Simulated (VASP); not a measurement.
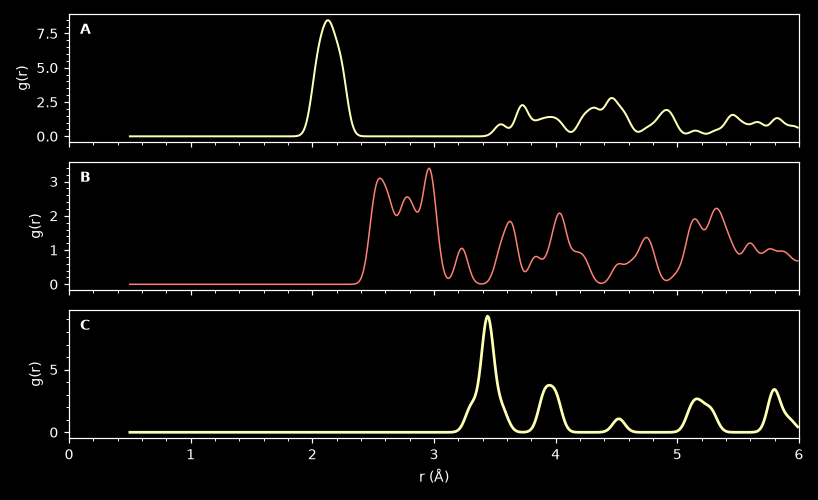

Element-resolved g(r), computed from the atomic positions of HfO2, each distance broadened by a Gaussian of σ = 0.05 Å. Basis of the simulation: an entry of the Crystallography Open Database, as set up for an electronic-structure calculation.

```cif
data_structure
_symmetry_space_group_name_H-M 'P2_1/c'
_symmetry_Int_Tables_number 14
_cell_length_a 5.1180
_cell_length_b 5.1857
_cell_length_c 5.2841
_cell_angle_alpha 90.000
_cell_angle_beta 99.352
_cell_angle_gamma 90.000
_cell_volume 138.38
loop_
_atom_site_label
_atom_site_type_symbol
_atom_site_symmetry_multiplicity
_atom_site_Wyckoff_symbol
_atom_site_fract_x
_atom_site_fract_y
_atom_site_fract_z
_atom_site_occupancy
Hf1 Hf 4 e 0.27550 0.46030 0.70800 1
O1 O 4 e 0.07420 0.16840 0.84670 1
O2 O 4 e 0.44870 0.74190 0.98010 1
```

The panels are unlabelled. Name the pair for each.

panel A is Hf–O (first distance 2.03 Å); panel B is O–O (first distance 2.51 Å); panel C is Hf–Hf (first distance 3.31 Å).

Give the first two coordination shells of each pair (distances closer than 0.12 Å counted as one shell; neighbours averaged over all atoms of the first element).

```json
{"pair": "Hf–O", "first shell (Å)": "2.03–2.25", "neighbours in it": "7 O per Hf", "second shell (Å)": "3.55", "neighbours in the second": "1"}
{"pair": "O–O", "first shell (Å)": "2.51–3.00", "neighbours in it": "8.5 O per O", "second shell (Å)": "3.23", "neighbours in the second": "1"}
{"pair": "Hf–Hf", "first shell (Å)": "3.31–3.56", "neighbours in it": "7 Hf per Hf", "second shell (Å)": "3.91–4.00", "neighbours in the second": "4"}
```

Timing: the PBE single point behind this (12 atoms in its input) took 3.6 min of wall time on one MPI rank of AMD EPYC 9R45 (Zen 5). The command was `mpirun -np 1 vasp_std > vasp.out`. The host was shared with other jobs, which can slow a run.
